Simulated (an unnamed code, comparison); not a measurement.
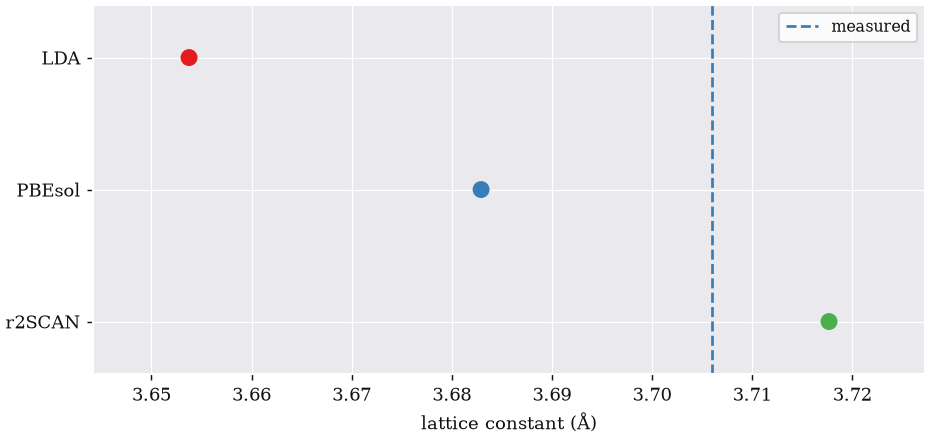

The figure shows the lattice constant a (P4/nmm, standard setting) by several levels of theory beside the measured value for ZrGeSe (PbFCl-type tetragonal), space group P4/nmm (No. 129).

Computed with the unnamed code: density functional and related methods for the ideal system with static nuclei, beside a published experiment.

The measurement: bulk crystal, source of value not stated.

Settings: LDA: 420 eV, k mesh 10×10×6, own relaxed cell; PBEsol: 420 eV, k mesh 10×10×6, own relaxed cell; r2SCAN: 500 eV, k mesh 10×10×4, own relaxed cell.

What is the measured value?

The measured value is 3.706 Å.

Which level comes nearest, and how far is each from the measurement?

Nearest: r2SCAN. From nearest to farthest: r2SCAN 3.718 (+0.3 %); PBEsol 3.683 (−0.6 %); LDA 3.654 (−1.4 %) (values in Å).

Keep in mind: measured value quoted from an earlier experiment; about the measurement: Experimental literature value used as fixed input for the calculations; measurement temperature and source not stated in passage; about the measurement and the calculation: same in-plane lattice constant of the same tetragonal phase; measured at unstated temperature, computed for static nuclei.

Notes kept with the whole set of runs made for this paper; some concern runs or levels that aren't shown here:
- The r2SCAN cell is sensitive to the k mesh: c moves from 8.342 to 8.378 Å between the 6×6×4 mesh of the earlier, looser relaxation and the final 10×10×4 mesh; a still denser mesh was not tried.
- The levels differ in their occupations: smearing of 0.1 eV for LDA, r2SCAN; smearing of 0.15 eV for PBEsol.
- Plain PBE (with or without D3, U or spin-orbit coupling) is not among the levels shown.

The computed values:

| source | lattice constant (Å) |
| --- | --- |
| LDA | 3.654 |
| PBEsol | 3.683 |
| r2SCAN | 3.718 |
| measured | 3.706 |

Wall time of the runs with 6 atoms in the input, where recorded: r2SCAN single point, 4.7 s on 4 threads; LDA single point, 5.3 s on 2 threads; r2SCAN cell relaxation (2 runs), 43 to 93 s each on 4 threads; PBEsol cell relaxation, 2 min on 2 threads; LDA cell relaxation, 3.3 min on 2 threads. They ran on AMD EPYC (Zen 3) or Intel Xeon Platinum 8375C (Ice Lake), where recorded. Each time covers all that its run computed. Some hosts were shared, and the unnamed code was a development build.
